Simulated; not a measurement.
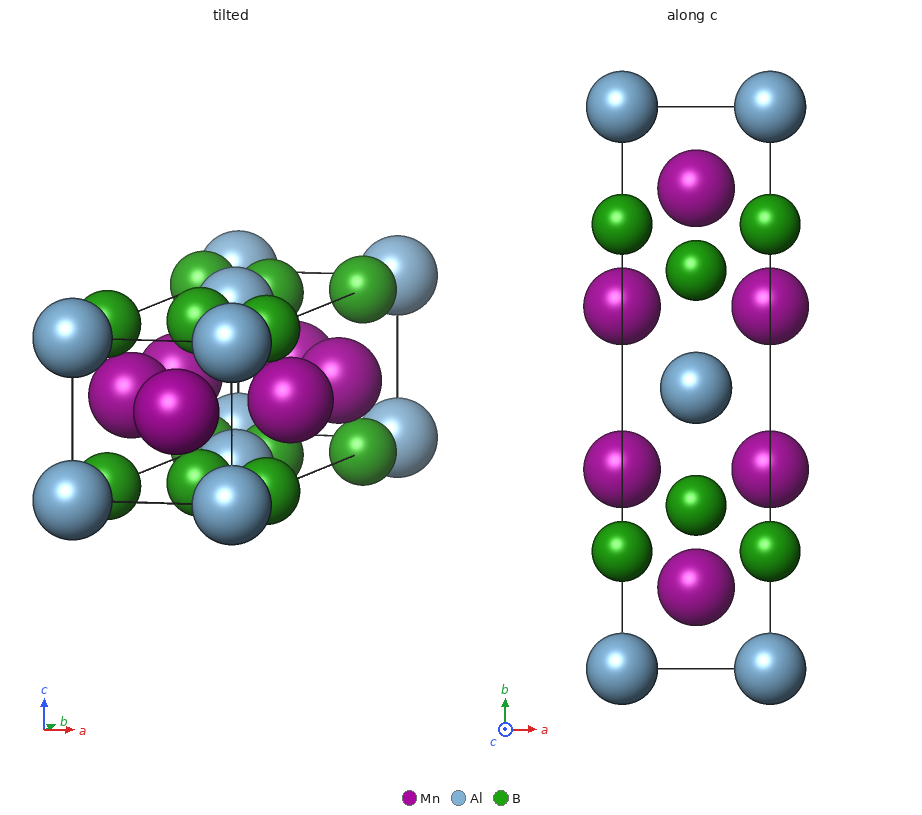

Spheres-only drawing of the structure, looking slightly off an axis and along the c axis. Atoms at the boundary of the conventional unit cell (the box) are drawn once for each face, edge or corner they touch.

Size of the cell: a = 2.920 Å, b = 11.080 Å, c = 2.890 Å, α = 90.00°, β = 90.00°, γ = 90.00°.

The composition is Mn$_{2}$AlB$_{2}$.

> State the lattice type.

Base-centred orthorhombic.

> Give the space group.

Cmmm (No. 65), with Mn on 4j, Al on 2a and B on 4i.

The cell started as a structure as deposited in the Crystallography Open Database. Earlier steps of the study may have refined or changed the cell and positions. It was run through an electronic-structure code as a DFT input.

At this level of theory the cell isn't at rest (stretched, at -6 GPa), so its distances can differ from those at equilibrium, the more so the softer the solid.

Time and hardware: the PBE single point behind this (5 atoms in its input) took 76 s (wall time) on one thread of Arm Neoverse V1. The host was shared, so the time is rough. The program was a development build.
